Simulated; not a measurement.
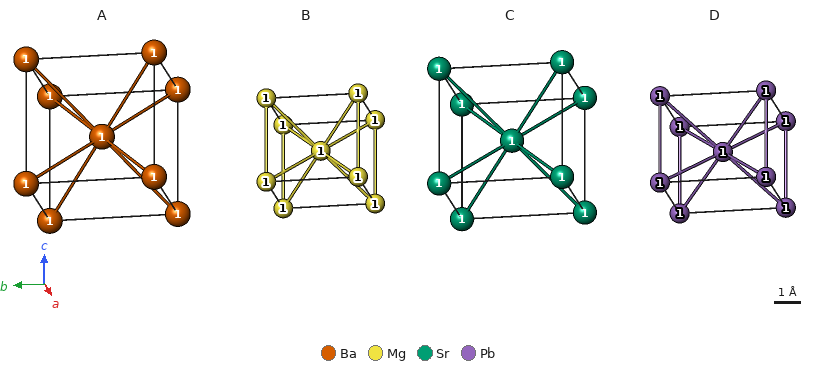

One structure type (space group I4/mmm for the parent) with different elements on its sites, each relaxed in cell and atoms to zero pressure (within 0.1 GPa). A ball-and-stick model of the conventional cell (2 times the calculation's cell), seen from a free direction. Lengths and directions refer to the drawn axes.

These are results of an electronic-structure code, DFT r2SCAN, scalar-relativistic, plane waves, PAW, not measurements. Set-up: plane-wave cutoff 500 eV; occupations gaussian; smearing width 0.1 eV; no spin polarisation. The k-mesh is chosen for each cell (12×12×12, 16×16×16).

**Give the formulas, and rank the crystals by volume per atom, smallest first.**

B = Mg (22.6 Å³), D = Pb (31.2 Å³), C = Sr (55.6 Å³), A = Ba (65.3 Å³).

Run times: 4 of the runs behind this (r2SCAN cell relaxation) needed 25 s to 2.3 min of wall time each, on one thread (processor not recorded). The program was a development build.
